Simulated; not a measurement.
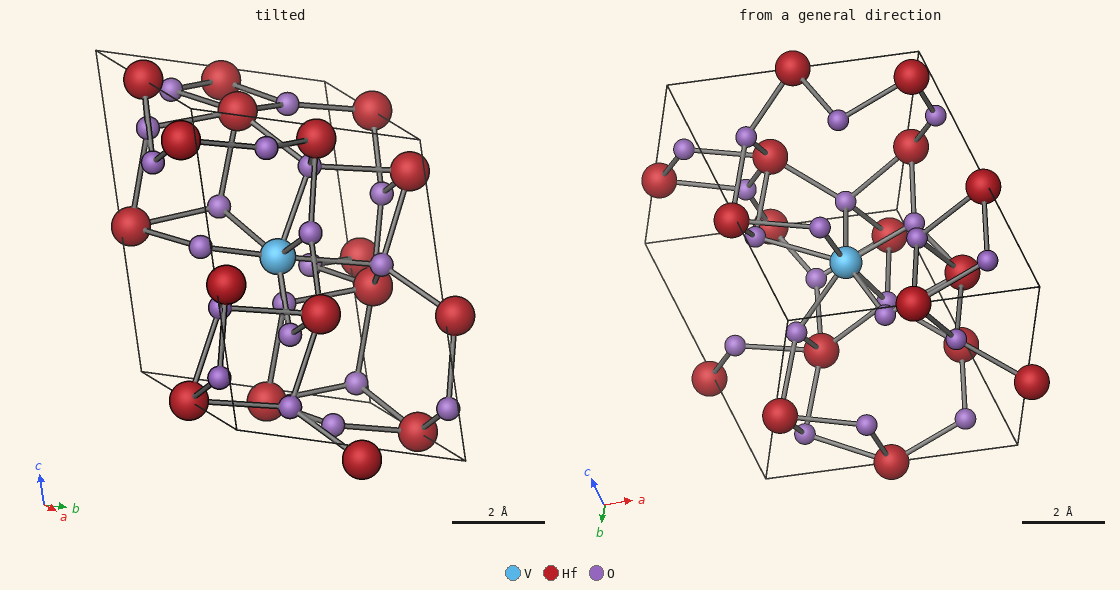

Ball-and-stick drawing of the structure, looking slightly off an axis and from a general direction. The lines enclose the supercell; boundary atoms appear with their images. The host is HfO₂, in a cell of 24 sites, and the cell is neutral.

Q: How does this supercell depart from the perfect host?

A: Vanadium on a hafnium site (a substitutional impurity). It is bonded to seven O at about 1.8 to 2.4 Å. Some metal-metal contacts may not be counted.

Results below were computed with DFT PBEsol, scalar-relativistic, plane waves, PAW; the settings were E_cut = 420 eV, 2×2×2 k-points, Gaussian smearing of 0.02 eV, collinear spins.

Q: Does the defect leave unpaired spin?

A: Yes, a net moment of 1.0 μB per cell in this solution.

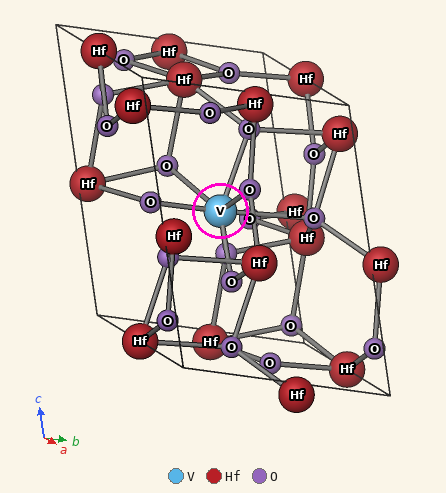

The same cell with a ring at the defect's site.

The atoms were relaxed in the host's cell with DFT PBEsol, scalar-relativistic, plane waves, PAW.

Time and hardware: the PBEsol relaxation behind this (24 atoms in its input) needed 99 s of wall time on 8 threads of Arm Neoverse V1, with a peak memory of 2 GiB. The machine was shared, and the program was a development build.
